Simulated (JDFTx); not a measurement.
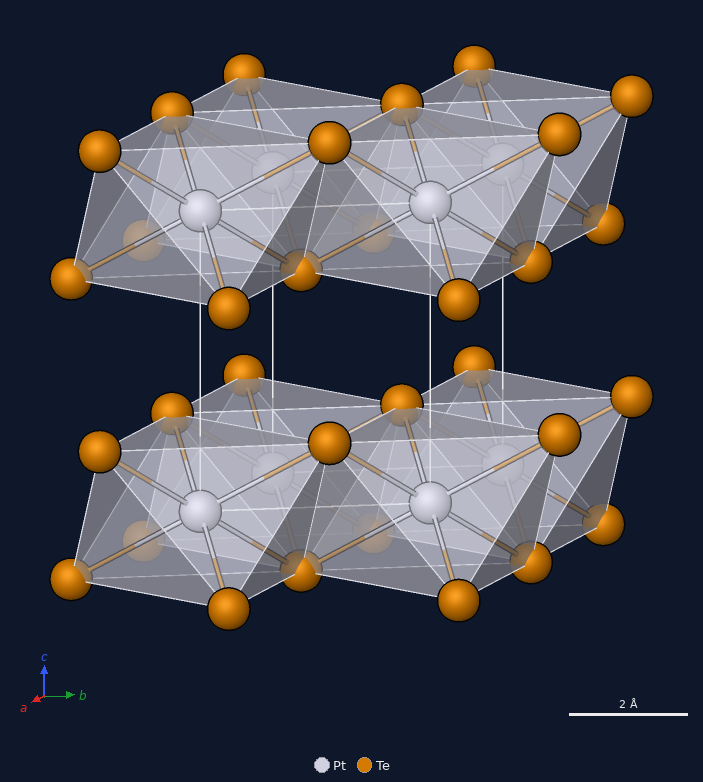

Figure 1. The structure (polyhedral view of the cell of the calculation, seen slightly off an axis; polyhedra are completed across the faces of the cell). An atom can appear more than once, as a periodic image.

**Run report: PtTe2, single-point calculation at one volume of an equation of state**

- system: PtTe2 (P-3m1, 3 atoms in the cell)
- method: Kohn-Sham DFT of a periodic cell, PBEsol, PseudoDojo-SR-PBEsol-0.4.1-standard, no spin polarisation (JDFTx 1.7.0 (patched build))

The structure derives from an entry of the Crystallography Open Database. It belongs to a series of runs on one base structure; here: volume scaled by 1.0.

Input file
```
lattice \
    7.5778017597    -3.7889008799     0.0000000000 \
    0.0000000000     6.5625688288     0.0000000000 \
    0.0000000000     0.0000000000     9.8284655742
coords-type Lattice
ion Pt     0.0000000000     0.0000000000     0.0000000000 1
ion Te     0.6666666667     0.3333333333     0.7500000000 1
ion Te     0.3333333333     0.6666666667     0.2500000000 1

ion-species pseudo/Pt.upf
ion-species pseudo/Te.upf
elec-cutoff 42 336
elec-ex-corr gga-PBEsol
kpoint-folding 8 8 5
elec-smearing Fermi 0.0018374661
elec-n-bands 33
electronic-SCF nIterations 100 energyDiffThreshold 1e-09
electronic-minimize nIterations 30 energyDiffThreshold 1e-7
forces-output-coords Cartesian

dump-name run.$VAR
dump End Ecomponents EigStats BandEigs Kpoints Forces Stress
```

Run on 1 thread of Intel Xeon (Sapphire Rapids), 64 GiB of memory available, shared host.

Launch command:
```bash
jdftx -c 1 -i Te2Pt.in -o Te2Pt.out
```

The program's output
```
*************** JDFTx 1.7.0 (patched build) ***************

Input parsed successfully to the following command list (including defaults):
[... the input with its defaults ...]

---------- Setting up symmetries ----------

Found 24 point-group symmetries of the bravais lattice
Found 12 space-group symmetries with basis
Applied RMS atom displacement 3.57221e-10 bohrs to make symmetries exact.

---------- Initializing the Grid ----------
R =
[       7.5778      -3.7889            0  ]
[            0      6.56257            0  ]
[            0            0      9.82847  ]
unit cell volume = 488.768
G =
[   0.829157   0.478714         -0  ]
[          0   0.957428          0  ]
[          0         -0   0.639284  ]
Minimum fftbox size, Smin = [  64  64  84  ]
Chosen fftbox size, S = [  64  64  84  ]

---------- Initializing tighter grid for wavefunction operations ----------
R =
[       7.5778      -3.7889            0  ]
[            0      6.56257            0  ]
[            0            0      9.82847  ]
unit cell volume = 488.768
G =
[   0.829157   0.478714         -0  ]
[          0   0.957428          0  ]
[          0         -0   0.639284  ]
Minimum fftbox size, Smin = [  48  48  60  ]
Chosen fftbox size, S = [  48  48  60  ]

---------- Exchange Correlation functional ----------
Initalized PBEsol GGA exchange.
Initalized PBEsol GGA correlation.

---------- Setting up pseudopotentials ----------
Width of ionic core gaussian charges (only for fluid interactions / plotting) set to 0

Reading pseudopotential file 'pseudo/Pt.upf':
  'Pt' pseudopotential, 'PBESOL' functional
  Generated using ONCVPSP code by D. R. Hamann
  18 valence electrons, 4 orbitals, 8 projectors, 1001 radial grid points, with lMax = 3
    5S    l: 0   occupation:  2.0   eigenvalue: -3.744084
    5P    l: 1   occupation:  6.0   eigenvalue: -2.059473
    5D    l: 2   occupation:  9.0   eigenvalue: -0.226650
    6S    l: 0   occupation:  1.0   eigenvalue: -0.209389
  Core radius for overlap checks: 1.88 bohrs.

Reading pseudopotential file 'pseudo/Te.upf':
  'Te' pseudopotential, 'PBESOL' functional
  Generated using ONCVPSP code by D. R. Hamann
  16 valence electrons, 3 orbitals, 6 projectors, 1001 radial grid points, with lMax = 2
    4D    l: 2   occupation: 10.0   eigenvalue: -1.528329
    5S    l: 0   occupation:  2.0   eigenvalue: -0.556831
    5P    l: 1   occupation:  4.0   eigenvalue: -0.219319
  Core radius for overlap checks: 2.04 bohrs.

Initialized 2 species with 3 total atoms.

Folded 1 k-points by 8x8x5 to 320 k-points.

---------- Setting up k-points, bands, fillings ----------
Reduced to 40 k-points under symmetry.
Computing the number of bands and number of electrons
Calculating initial fillings.
nElectrons:  50.000000   nBands: 33   nStates: 40

----- Setting up reduced wavefunction bases (one per k-point) -----
average nbasis = 6355.009 , ideal nbasis = 6354.345

---------- Setting up ewald sum ----------
Optimum gaussian width for ewald sums = 2.616721 bohr.
Real space sum over 1089 unit cells with max indices [  5  5  4  ]
Reciprocal space sum over 2535 terms with max indices [  6  6  7  ]

---------- Allocating electronic variables ----------
Initializing wave functions:  linear combination of atomic orbitals
Note: number of bands (33) exceeds available atomic orbitals (28)
Pt pseudo-atom occupations:   s ( 2 0 )  p ( 6 )  d ( 10 )
Te pseudo-atom occupations:   s ( 2 )  p ( 4 )  d ( 10 )
	FillingsUpdate:  mu: +0.561273827  nElectrons: 50.000000
LCAOMinimize: Iter:   0  F: -306.9957422474101350  |grad|_K:  1.209e-02  alpha:  1.000e+00
	FillingsUpdate:  mu: +0.738316262  nElectrons: 50.000000
LCAOMinimize: Iter:   1  F: -307.5072418827975866  |grad|_K:  5.616e-03  alpha:  4.669e-01  linmin:  1.521e-01  cgtest: -1.493e+00
LCAOMinimize: 	Bad step direction: g.d > 0.
[... 16 lines of inner loops ...]
LCAOMinimize: Iter:   8  F: -307.8537450937858466  |grad|_K:  6.620e-07  alpha:  2.943e-01  linmin: -3.747e-04  cgtest:  1.062e-02
	FillingsUpdate:  mu: +0.544712429  nElectrons: 50.000000
LCAOMinimize: Iter:   9  F: -307.8537450999590988  |grad|_K:  1.271e-07  alpha:  6.473e-01  linmin:  1.212e-03  cgtest: -6.704e-03
LCAOMinimize: Converged (|Delta F|<1.000000e-06 for 2 iters).

-------- Electronic minimization -----------
Will mix electronic density at each iteration.
	FillingsUpdate:  mu: +0.544712429  nElectrons: 50.000000
	FillingsUpdate:  mu: +0.532635040  nElectrons: 50.000000
SCF: Cycle:  0   F: -307.967020747801087   dF: -1.133e-01   |Residual|: 1.039e-01   |deigs|: 1.091e-01
	FillingsUpdate:  mu: +0.527978619  nElectrons: 50.000000
SCF: Cycle:  1   F: -307.980299845514878   dF: -1.328e-02   |Residual|: 4.568e-02   |deigs|: 9.649e-03
	FillingsUpdate:  mu: +0.527447861  nElectrons: 50.000000
SCF: Cycle:  2   F: -307.983655935889715   dF: -3.356e-03   |Residual|: 1.488e-02   |deigs|: 5.531e-03
	FillingsUpdate:  mu: +0.526566882  nElectrons: 50.000000
SCF: Cycle:  3   F: -307.983762762985634   dF: -1.068e-04   |Residual|: 6.361e-03   |deigs|: 1.369e-03
	FillingsUpdate:  mu: +0.526930603  nElectrons: 50.000000
SCF: Cycle:  4   F: -307.983788796831675   dF: -2.603e-05   |Residual|: 1.890e-03   |deigs|: 6.844e-04
	FillingsUpdate:  mu: +0.526844712  nElectrons: 50.000000
SCF: Cycle:  5   F: -307.983791176641262   dF: -2.380e-06   |Residual|: 8.071e-04   |deigs|: 1.801e-04
	FillingsUpdate:  mu: +0.526922669  nElectrons: 50.000000
SCF: Cycle:  6   F: -307.983791974240773   dF: -7.976e-07   |Residual|: 2.022e-04   |deigs|: 1.203e-04
	FillingsUpdate:  mu: +0.526926998  nElectrons: 50.000000
SCF: Cycle:  7   F: -307.983792041710331   dF: -6.747e-08   |Residual|: 8.833e-05   |deigs|: 1.709e-05
	FillingsUpdate:  mu: +0.526923685  nElectrons: 50.000000
SCF: Cycle:  8   F: -307.983792062113196   dF: -2.040e-08   |Residual|: 2.322e-05   |deigs|: 1.490e-05
	FillingsUpdate:  mu: +0.526923348  nElectrons: 50.000000
SCF: Cycle:  9   F: -307.983792067002241   dF: -4.889e-09   |Residual|: 1.622e-05   |deigs|: 1.119e-05
	FillingsUpdate:  mu: +0.526923991  nElectrons: 50.000000
SCF: Cycle: 10   F: -307.983792068959985   dF: -1.958e-09   |Residual|: 3.694e-06   |deigs|: 1.845e-05
	FillingsUpdate:  mu: +0.526924033  nElectrons: 50.000000
SCF: Cycle: 11   F: -307.983792069488914   dF: -5.289e-10   |Residual|: 3.256e-06   |deigs|: 8.970e-06
	FillingsUpdate:  mu: +0.526924054  nElectrons: 50.000000
SCF: Cycle: 12   F: -307.983792069727087   dF: -2.382e-10   |Residual|: 1.218e-06   |deigs|: 1.473e-05
SCF: Converged (|Delta E|<1.000000e-09 for 2 iters).

Setting wave functions to eigenvectors of Hamiltonian

# Stress tensor in Cartesian coordinates [Eh/a0^3]:
[ -0.000167435            0            0  ]
[            0 -0.000167435            0  ]
[            0            0 -0.000123272  ]

# Ionic positions in lattice coordinates:
ion Pt   0.000000000000000   0.000000000000000   0.000000000000000 1
ion Te   0.666666666666667   0.333333333333333   0.750000000000000 1
ion Te   0.333333333333333   0.666666666666667   0.250000000000000 1

# Forces in Cartesian coordinates:
force Pt   0.000000000000000   0.000000000000000   0.000000000000000 1
force Te  -0.000000000000000  -0.000000000000000  -0.015653531376819 1
force Te   0.000000000000000   0.000000000000000   0.015653531376819 1

# Energy components:
   Eewald =     -207.6693724821752198
       EH =       81.9174956730500270
     Eloc =     -241.6270255975896362
      Enl =      -51.4171040990033887
      Exc =      -72.5074546040049484
 Exc_core =       31.9724314292883207
       KE =      151.3477287939805365
-------------------------------------
     Etot =     -307.9833008864542307
       TS =        0.0004911832728560
-------------------------------------
        F =     -307.9837920697270874

IonicMinimize: Iter:   0  F: -307.983792069727087  |grad|_K:  7.379e-03
IonicMinimize: None of the convergence criteria satisfied after 0 iterations.

#--- Lowdin population analysis ---
# oxidation-state Pt +0.209
# oxidation-state Te +0.027 +0.027

Dumping 'run.eigStats' ...
	eMin: -3.132007 at state 0 ( [ +0.000000 +0.000000 +0.000000 ] spin 0 )
	HOMO: +0.524913 at state 9 ( [ +0.000000 +0.250000 +0.200000 ] spin 0 )
	mu  : +0.526924
	LUMO: +0.526993 at state 25 ( [ +0.125000 +0.250000 +0.200000 ] spin 0 )
	eMax: +0.925120 at state 20 ( [ +0.000000 +0.500000 +0.400000 ] spin 0 )
	HOMO-LUMO gap: +0.002081
	Optical gap  : +0.008123 at state 9 ( [ +0.000000 +0.250000 +0.200000 ] spin 0 )
Done!
```

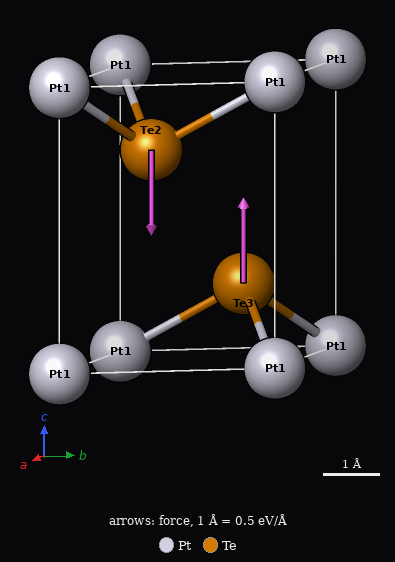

Figure 2. Forces on the atoms as pink arrows (ball-and-stick view of the cell of the calculation, seen slightly off an axis; atoms are numbered from 1 in the order of the input). The largest act on Te2, Te3 (0.80 eV/Å). The geometry is not a stationary point of this energy.

Summary

```csv
quantity,value
outcome,converged
space group (tolerance 0.01 Å),P-3m1 (164)
electrons treated,50
free energy,−8380.6659 eV
Fermi energy,14.338 eV
gap on the k-point mesh,none (metallic)
pressure,4.49 GPa
largest force (length of the vector),0.805 eV/Å
wall time,4.2 min
peak memory,0.48 GiB
```

Notes

Spin–orbit coupling is left out, which matters for Pt.
